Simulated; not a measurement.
Here is a crystal structure:

```yaml
crystal:
  lattice:
    - [2.92230, 0.00000, 0.00000]
    - [0.00000, 2.92230, 0.00000]
    - [0.00000, 0.00000, 13.42000]
  atoms:
    - { symbol: Ti, position: [0.00000, 0.00000, 0.32400] }
    - { symbol: Ti, position: [0.50000, 0.50000, 0.17600] }
    - { symbol: Cd, position: [0.00000, 0.00000, 0.00000] }
    - { symbol: Ti, position: [0.50000, 0.50000, 0.82400] }
    - { symbol: Ti, position: [0.00000, 0.00000, 0.67600] }
    - { symbol: Cd, position: [0.50000, 0.50000, 0.50000] }
```

What would you see if this were drawn?

Answer. The material is Ti2Cd. The structure has I4/mmm (No. 139) symmetry and a body-centred tetragonal lattice. One cell contains 4 Ti, 2 Cd, 6 atoms in all. Ti is coordinated by eight Ti and four Cd in a distorted cuboctahedral arrangement (2.87 to 2.92 Å to Ti, 3.14 Å to Cd). Cd is coordinated by eight Ti and four Cd in a distorted cuboctahedral arrangement (3.14 Å to Ti, 2.92 Å to Cd). The bonds build a three-dimensional framework.

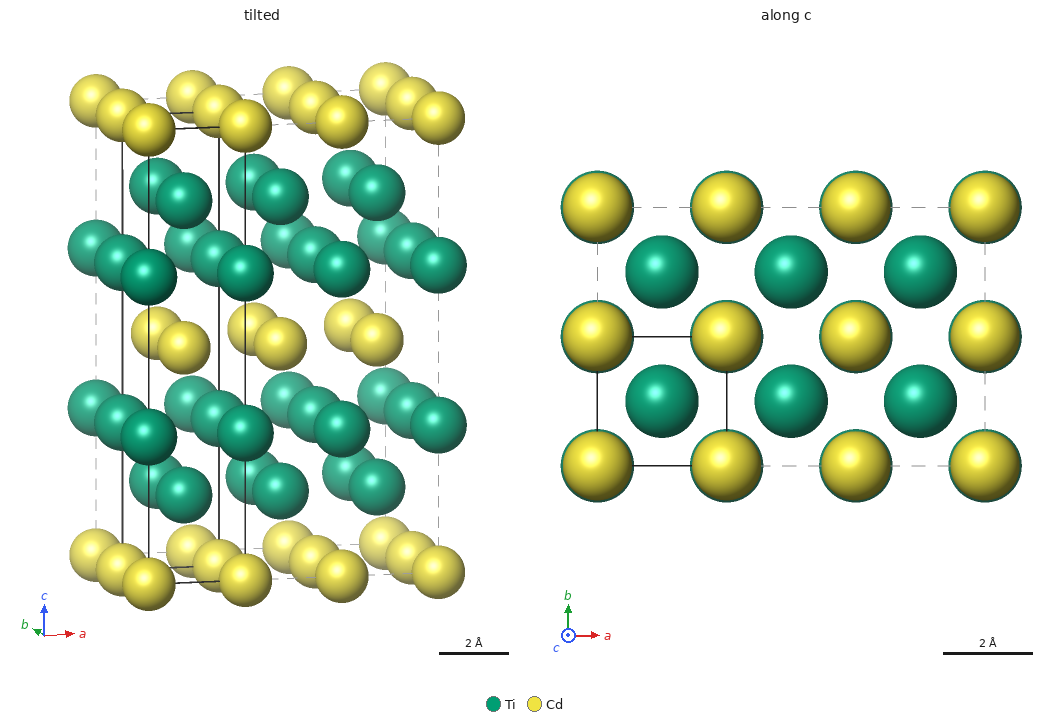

Structure drawing (spheres-only), viewed slightly off an axis and along the c axis. Shown are 3×2×1 repeats of the conventional unit cell, one of them outlined in solid lines. Colours: titanium teal, cadmium yellow.

Origin of the cell: a structure as deposited in the Crystallography Open Database. The cell was then strained or its atoms displaced on purpose. The program was used for an electronic-structure calculation on it.

At this level of theory the run's own cell isn't at rest (stretched, at -11 GPa), so its distances can differ from those at equilibrium, the more so the softer the solid.

The run behind this (3 atoms in its input) took 2 min on one thread of Arm Neoverse V2, with a peak memory of 1.4 GiB. Command: `dft run input.yaml --threads 1 --pin off --max-ram 4096MiB --backend cpu --events-out ev --progress --plain --runs-dir out`. The host was shared, so the time is rough. The program was a development build.
